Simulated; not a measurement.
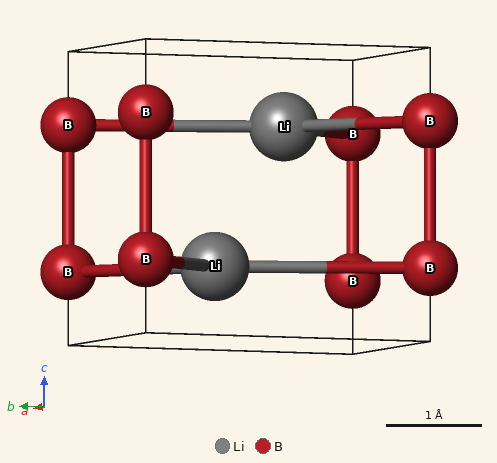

The starting point is a symmetric starting cell of LiB. A ball-and-stick model of the cell of the calculation, seen from a free direction.

The calculation used DFT PBE, scalar-relativistic, plane waves, PAW. Settings: plane-wave cutoff 420 eV; k-point mesh 12 × 12 × 14; occupations gaussian; smearing width 0.1 eV; no spin polarisation.

Now this is done to it. The cell is strained by +1.9 % along c and +0.4 % across it (volume +2.7 %), the atoms keeping their fractional coordinates. No relaxation follows. The starting cell wasn't computed here and needn't be at equilibrium, so pressure and forces aren't due to the change alone.

### Predict the response.

The pressure is −2.4 GPa (not all of it need come from the change, since the unchanged cell can be under pressure at this level too). The principal stresses (compression positive) are −7.1 GPa along c and −0.1 GPa across it. All forces vanish by symmetry. Among the bonded contacts that change: B–B 1.548 → 1.577 Å, B–Li 2.315 → 2.324 Å. The space group stays P6_3/mmc (No. 194).

Drawn alike, the variant:

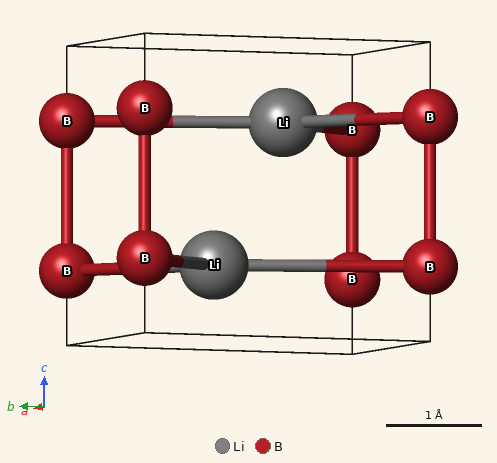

The PBE single point behind this (4 atoms in its input) took 3.7 s of wall time on one thread (processor not recorded). The program was a development build.
